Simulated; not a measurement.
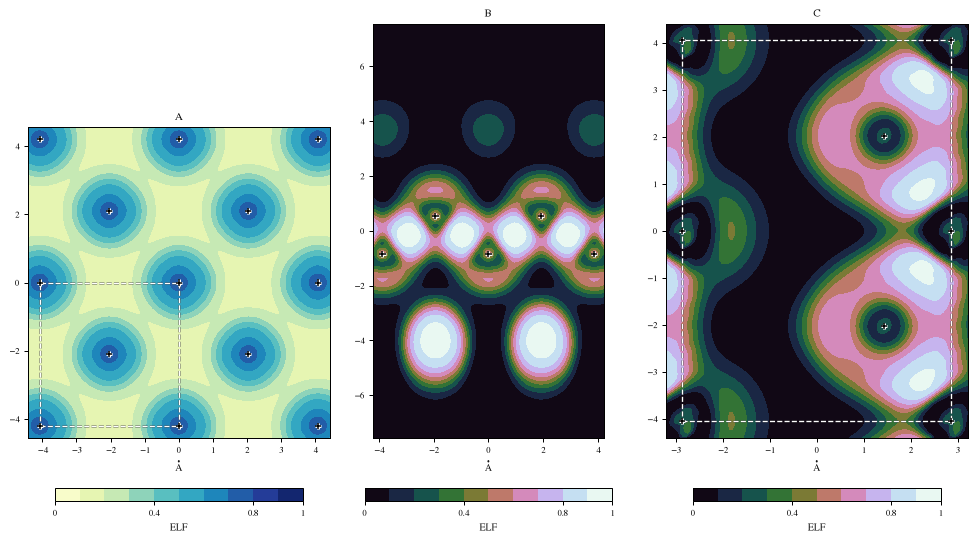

The electron localisation function of 3 systems, each on a plane through atoms (crosses mark nuclei in the plane).

Method: DFT PBE, scalar-relativistic, plane waves, PAW.

System 1: AlAs, the (110) plane of the conventional cell. Space group F-43m; a cell that goes back to a database of computed crystals (as listed there, or changed since), not necessarily the ambient phase.

System 2: Si (slab), the (100) plane of the calculation cell, a cut from vacuum to vacuum. Not relaxed (largest force 0.6 eV/Å).

```
Si
1.0
     3.86771    0.00000    0.00000
     0.00000    3.86771    0.00000
     0.00000    0.00000   28.46819
Si
6
Direct
  0.93670 0.50000 0.27946
  0.73044 0.00000 0.31902
  0.23594 0.00000 0.36786
  0.23412 0.50000 0.41622
  0.73436 0.50000 0.46418
  0.73476 0.00000 0.51482
```

System 3: Au, the (110) plane of the conventional cell. Space group I4/mmm; a cell that goes back to a database of computed crystals (as listed there, or changed since), not necessarily the ambient phase.

```xyz
2
Lattice="2.9438 -0.0183 0.3781 -0.0319 2.9419 0.3918 -0.5184 -0.5396 4.0097" Properties=species:S:1:pos:R:3 pbc="T T T"
Au    1.1968    1.1920    2.3898
Au    0.0000    0.0000    0.0000
```

Q: Match each panel to its system.

A: Panel A is system 3, Au: the plane holds Au. Au–Au (2.93 Å): the ELF is about 0.20 at the midpoint (no localised pair shows between them). Panel B is system 2, Si: the plane holds Si. Si–Si (2.37 Å): the ELF peaks at about 0.95 between the atoms. Panel C is system 1, AlAs: the plane holds Al and As. Al–As (2.48 Å): the ELF peaks at about 0.90 between the atoms; localised, covalent bonding.

Wall time of the runs: PBE cell relaxation (2 atoms), 2 s on 4 threads; PBE single point (2 runs, 2 to 6 atoms), 4.4 to 29 s each on 1 to 4 threads. They ran on various Arm Neoverse and Intel Xeon processors. Launch command of the longest: `dft run input.yaml --threads 1 --pin off --max-ram 2560MiB --backend cpu --events-out ev --progress --plain --runs-dir out`. Each time covers all that its run computed. The hosts were shared with other jobs. The program was a development build.
